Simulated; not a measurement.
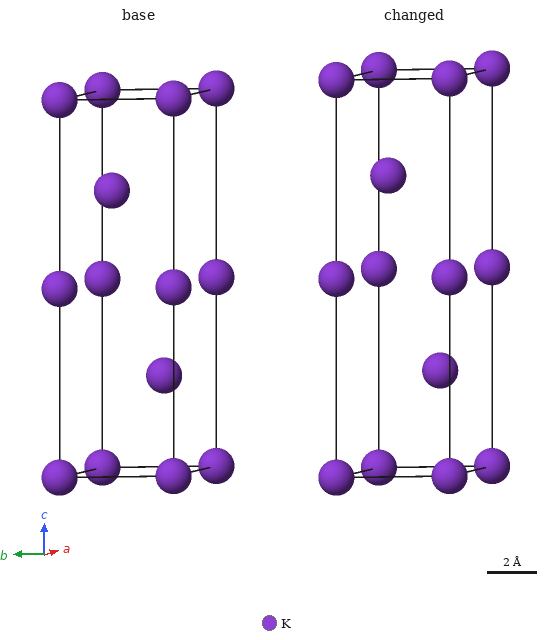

Left: a symmetric starting cell of K. Right: the same structure after one change, at the same scale. A ball-and-stick model of the cell of the calculation, seen from a free direction.

These are results of DFT PBEsol, scalar-relativistic, plane waves, PAW, not measurements. Settings: plane-wave cutoff 420 eV; k-point mesh 12 × 12 × 4; occupations gaussian; smearing width 0.1 eV; no spin polarisation.

**What was changed?**

The cell is strained by +5.3 % along c and −0.7 % across it (volume +3.9 %), the atoms keeping their fractional coordinates. No relaxation follows. The starting cell wasn't computed here and needn't be at equilibrium, so the pressure needn't be due to the change alone.

**And its effect?**

The pressure is −0.3 GPa (not all of it need come from the change, since the unchanged cell can be under pressure at this level too). The principal stresses (compression positive) are −0.6 GPa along c and −0.2 GPa across it. All forces vanish by symmetry. The space group stays P6_3/mmc (No. 194).

Timing: the PBEsol single point behind this (4 atoms in its input) took 42 s on one thread (processor not recorded). Launch command: `dft run input.yaml --threads 1 --pin off --max-ram 1331MiB --backend cpu --events-out ev --progress --plain --runs-dir out`. The program was a development build.
